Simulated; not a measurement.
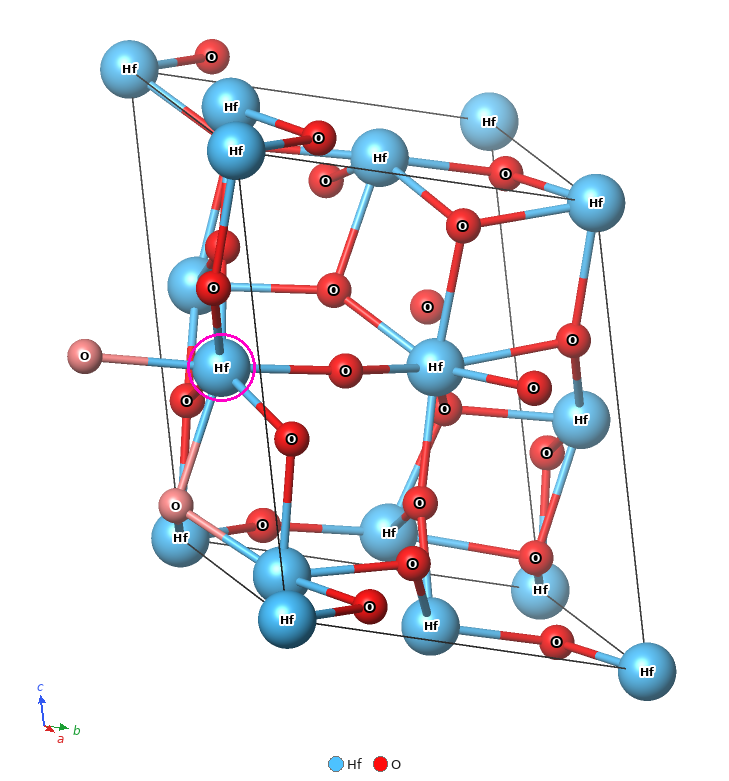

Ball-and-stick representation of a periodic structure, projected slightly off an axis. Thin lines show the simulation cell, with boundary atoms drawn in all their periodic places. The neighbours of the ringed atom that lie outside the box are added in fainter colours.

Lattice: a = 6.782 Å, b = 7.335 Å, c = 7.335 Å, α = 90.57°, β = 116.24°, γ = 116.24°.

The composition is Hf7O16.

Question: Is the bonded network molecular, chain-like, layered or three-dimensional?

Answer: The bonds build a three-dimensional framework.

Question: Name the atom inside the ring and give its neighbours.

Answer: It is a hafnium atom, bonded to seven O at about 2.1 to 2.2 Å.

Its origin is a structure listed in the Materials Project, repeated into a supercell with a point defect put in. The atoms were relaxed in a fixed cell with DFT PBE, scalar-relativistic, plane waves, PAW.

The PBE relaxation behind this (23 atoms in its input) took 6.9 min of wall time on 4 threads of Intel Xeon Platinum 8259CL (Skylake/Cascade Lake), with a peak memory of 1.4 GiB. The host was shared, and the program was a development build.
